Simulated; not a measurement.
**SiC: geometry relaxation (part 2 of 2)**

The same run, continued: SiC (2 atoms in the cell); DFT, PBEsol, plane waves, PAW, no spin polarisation; cutoff 420 eV, 12×12×15 k-mesh, Fermi–Dirac smearing of 0.001 eV. The structure derives from an entry of the Crystallography Open Database.

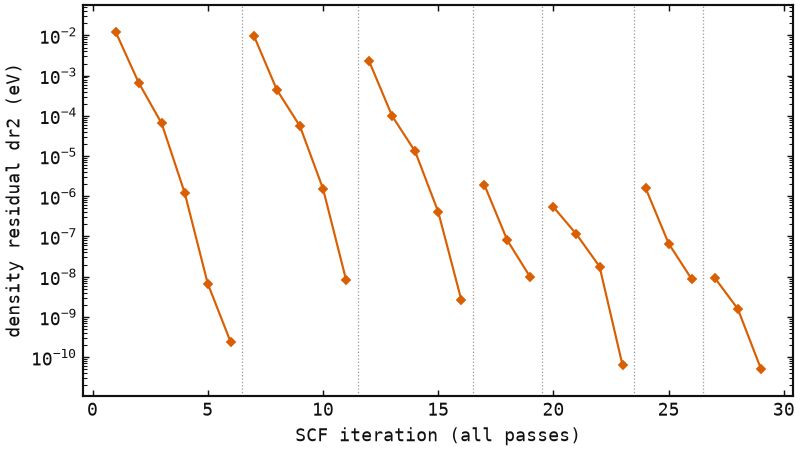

Fig. 1: Convergence of the self-consistent field: density residual dr2 against the SCF iteration. The dotted lines part the SCF passes of the relaxation: geometry steps, rejected trials and re-solves on a re-selected basis. The 7 passes take 3 to 6 iterations each, 29 in all.

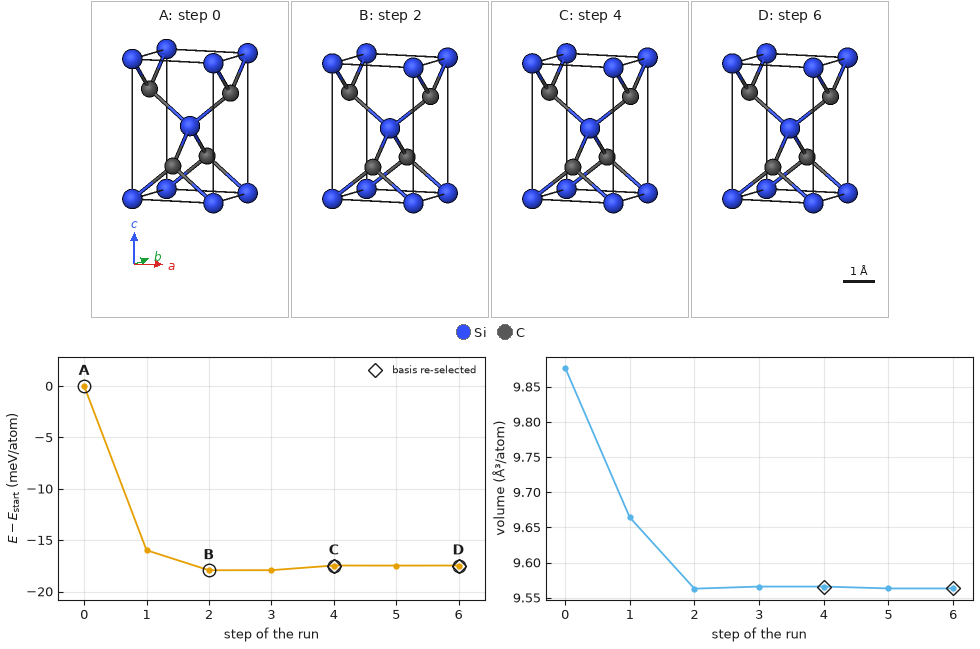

Fig. 2: Frames of the relaxation (ball-and-stick view of the cell 2 times as large as that of the calculation, set on its symmetry axes, seen slightly off an axis) above the curves, on which the letters mark them (the first geometry is step 0 here and step 1 in the log).

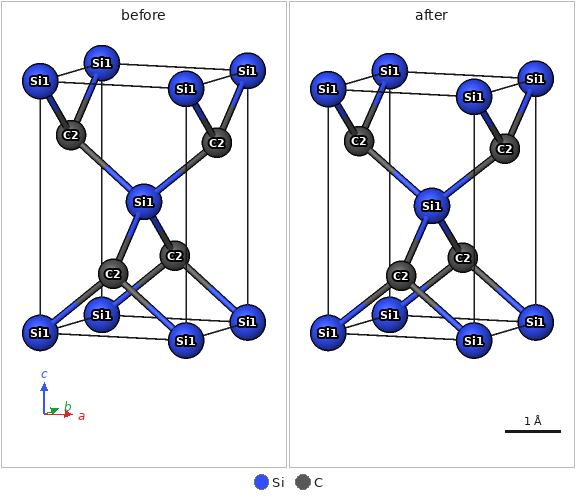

Fig. 3: Before (left) and after (right) the relaxation, at one scale (ball-and-stick view of the cell 2 times as large as that of the calculation, set on its symmetry axes, seen slightly off an axis). The atoms keep their places relative to the cell (all moves are under 0.005 Å). Cell: a = b stay at 2.911 Å, c 4.664 → 4.516 Å (−3.2 %). Volume −3.2 %. Among the contacts that change: Si1–C2 1.865 → 1.842 Å. The space group stays I-4m2 (No. 119). Over 4 geometry steps the energy falls by 17.5 meV per atom. The pressure goes from 9.87 to 19.30 GPa. The energy change given includes the shifts at the re-selections in mid-walk, which come without any move. A last SCF at the same geometry on a re-selected plane-wave basis shifts the energy by +0.0 meV per atom. (Atoms are counted from 1 in the order of the input.)

```
basis re-selected at this cell: Δ(F+E_penalty+E_count) = +1.177e-5 eV, ΔP = -0.000 GPa vs the last step (what re-selecting the basis moved, of the pressure what is left beyond the Pulay correction that the steps carried, after the strain that the cell walked since its last selection, with what the two solves' SCF thresholds leave and, on support functions, any second-order correction that the steps lacked; it is no measure of the basis error at this ecutwfc). This SCF's stress stands 2.18e-4 GPa from its target on what of the cell is left free (relax.cell.stress_tol is 1.00e-1 GPa) and its largest allowed force component is 1.38e-6 eV/Å (relax.f_tol is 1.00e-2 eV/Å): within both
SCF converged after 3 iterations
Free energy (F): -868.515507 eV
Harris-Foulkes:  -868.515507 eV  (|F-HF|=1.84e-11)
Internal energy: -868.515507 eV  (E = F + TS)
E sigma→0 (E₀):  -868.515507 eV
Fermi energy:    11.065951 eV
--- Per-component energies (eV) ---
  E_band       = 34.806718
  E_kinetic    = 139.556684
  E_local      = -98.232821  (includes V_loc(G=0)·N_el)
  E_nonlocal   = 53.022167
  E_hartree    = 30.551450
  E_xc         = -106.025064
  E_vxc        = -110.945742  (∫ρ·V_xc dr)
  E_paw        = -594.709268  (= ΣΔE_a)
  E_vpaw       = -9.696522  (= ΣTr[D̂ρ^β])
  E_aug_tail   = 0.000016  (compensation charges beyond the density's cutoff)
  E_ewald      = -292.731333
  E_core_change = 0.052661  (= ΣΔE_core)
  E_smearing   = -0.000000  (= −TS)
  E_closure    = 0.000000  (closes the sum)
  Σ components = -868.515507   (vs F -868.515507, Δ=0.00e0)
--- Forces (eV/Å), atoms counted from 1 ---
  atom   1  Si    -0.00000039     0.00000039     0.00000000
  atom   2  C      0.00000238    -0.00000238    -0.00000000
  max |Σ_I F_I| component: 1.99e-6 eV/Å
--- Stress (GPa, compression-positive) ---
       28.944170       0.000013       0.000063
        0.000013      28.944170       0.000063
        0.000063       0.000063      -0.000168
  P = ⅓ Tr σ = 19.2961 GPa (192.961 kbar)
--- Band table (eV; the first three rows and the last of 589) ---
  k-point 0: bands = ["-5.6040", "9.9759", "10.7261", "10.7261", "17.4576", "18.2355", "18.2355", "18.3787"]
  k-point 1: bands = ["-5.4941", "9.6312", "10.5264", "10.5264", "17.6669", "18.1629", "18.5711", "18.5711"]
  k-point 2: bands = ["-5.1657", "8.7333", "10.0300", "10.0300", "16.9449", "18.6782", "19.4643", "19.4643"]
  k-point 588: bands = ["0.1479", "2.8008", "6.6270", "6.7959", "11.5134", "14.5292", "23.2667", "26.0165"]
--- Relaxed structure (5 steps of the walk, 5 accepted, 2 SCFs on fresh bases) ---
  F+E_penalty+E_count = -868.51550747 eV   max|allowed force component| = 1.383e-6 eV/Å   (the final SCF, on the basis selected at the relaxed cell)
  cell:  # Å, volume = 19.1264 Å³
    - [2.9105323063998285, -1.715841529635624e-13, -9.993624872285192e-7]
    - [-1.715841529635624e-13, 2.9105323063998285, -9.993624872285192e-7]
    - [-1.4552669539051228, -1.4552669539051228, 2.257816186606749]
  atoms:
    - { symbol: Si, position: [7.010149022518459e-8, -7.010149022518459e-8, 0.0] }
    - { symbol: C, position: [0.24999992989850978, 0.7500000701014902, 0.49999999999999994] }
```

### Trajectory as extended XYZ (Å, eV, eV/Å), 7 frames, from step=1 to step=7
```
2
Lattice="2.9105 0.0000 0.0000 0.0000 2.9105 0.0000 -1.4553 -1.4553 2.3320" Properties=species:S:1:pos:R:3:forces:R:3 step=1 energy=-868.48057 pressure_GPa=9.87
Si    0.0000    0.0000    0.0000    0.0000   0.0000   0.0000
C     0.0000    1.4553    1.1660    0.0000   0.0000   0.0000
2
Lattice="2.9105 0.0000 0.0000 0.0000 2.9105 0.0000 -1.4553 -1.4553 2.2817" Properties=species:S:1:pos:R:3:forces:R:3 step=2 energy=-868.51253 pressure_GPa=16.18
Si    0.0000    0.0000    0.0000    0.0000   0.0000   0.0000
C     0.0000    1.4553    1.1408    0.0000   0.0000   0.0000
2
Lattice="2.9105 0.0000 0.0000 0.0000 2.9105 0.0000 -1.4553 -1.4553 2.2577" Properties=species:S:1:pos:R:3:forces:R:3 step=3 energy=-868.51643 pressure_GPa=19.40
Si    0.0000    0.0000    0.0000    0.0000   0.0000   0.0000
C     0.0000    1.4553    1.1289    0.0000   0.0000   0.0000
2
Lattice="2.9105 0.0000 0.0000 0.0000 2.9105 0.0000 -1.4553 -1.4553 2.2584" Properties=species:S:1:pos:R:3:forces:R:3 step=4 energy=-868.51642 pressure_GPa=19.30
Si    0.0000    0.0000    0.0000    0.0000   0.0000   0.0000
C     0.0000    1.4553    1.1292    0.0000   0.0000   0.0000
2
Lattice="2.9105 0.0000 0.0000 0.0000 2.9105 0.0000 -1.4553 -1.4553 2.2584" Properties=species:S:1:pos:R:3:forces:R:3 step=5 energy=-868.51551 pressure_GPa=19.21
Si    0.0000    0.0000    0.0000    0.0000   0.0000   0.0000
C     0.0000    1.4553    1.1292    0.0000   0.0000   0.0000
2
Lattice="2.9105 0.0000 -0.0000 0.0000 2.9105 -0.0000 -1.4553 -1.4553 2.2578" Properties=species:S:1:pos:R:3:forces:R:3 step=6 energy=-868.51552 pressure_GPa=19.30
Si    0.0000    0.0000    0.0000    0.0000   0.0000   0.0000
C     0.0000    1.4553    1.1289    0.0000   0.0000   0.0000
2
Lattice="2.9105 0.0000 -0.0000 0.0000 2.9105 -0.0000 -1.4553 -1.4553 2.2578" Properties=species:S:1:pos:R:3:forces:R:3 step=7 energy=-868.51551 pressure_GPa=19.30
Si    0.0000    0.0000    0.0000    0.0000   0.0000   0.0000
C     0.0000    1.4553    1.1289    0.0000   0.0000   0.0000
```

This output came from the following input.

### The input
```yaml
crystal:
  lattice:
    - [2.9105323064, 0.0, 0.0]
    - [0.0, 2.9105323064, 0.0]
    - [-1.4552661532, -1.4552661532, 2.3319652843]
  atoms:
    - { symbol: Si, position: [0.0, 0.0, 0.0] }
    - { symbol: C, position: [0.25, 0.75, 0.5] }
basis:
  ecutwfc: 420
kpoints:
  mp_grid: { grid: [12, 12, 15] }
hamiltonian:
  xc: pbesol
scf:
  occupations: { method: fermi_dirac, width: 0.001 }
output:
  forces: true
  eigenvalues: true
  stress: true
relax:
  adjacent_minimum: "off"
  f_tol: 0.01
  max_steps: 50
  cell: { fix: [a, b, gamma], stress_tol: 0.1 }
```

Launch command:
```bash
dft run input.yaml --threads 4 --pin off --max-ram 10240MiB --backend cpu --events-out ev --progress --plain --runs-dir out
```

### Key numbers

```tsv
quantity	value
outcome	converged
space group (tolerance 0.01 Å)	I-4m2 (119)
electrons treated	8
free energy	−868.5155 eV
Fermi energy	11.066 eV
gap on the k-point mesh	0.64 eV
pressure	19.30 GPa
final volume	19.13 Å³
largest force (length of the vector) at the end	under 0.001 eV/Å
final cell	a = 2.911 Å, b = 2.911 Å, c = 3.055 Å, α = 118.45°, β = 118.45°, γ = 90.00°
hardware	4 threads of AMD EPYC (Zen 3), 32 GiB of memory available, shared host
wall time	15 s (CPU time 57 s)
peak memory	0.52 GiB
```

Settings noted for this run: scf.occupations.method set to fermi_dirac (from gaussian); scf.occupations.width set to 0.001 (from 0.1). The program warns: the k-point mesh lowers the symmetry that the run can use.
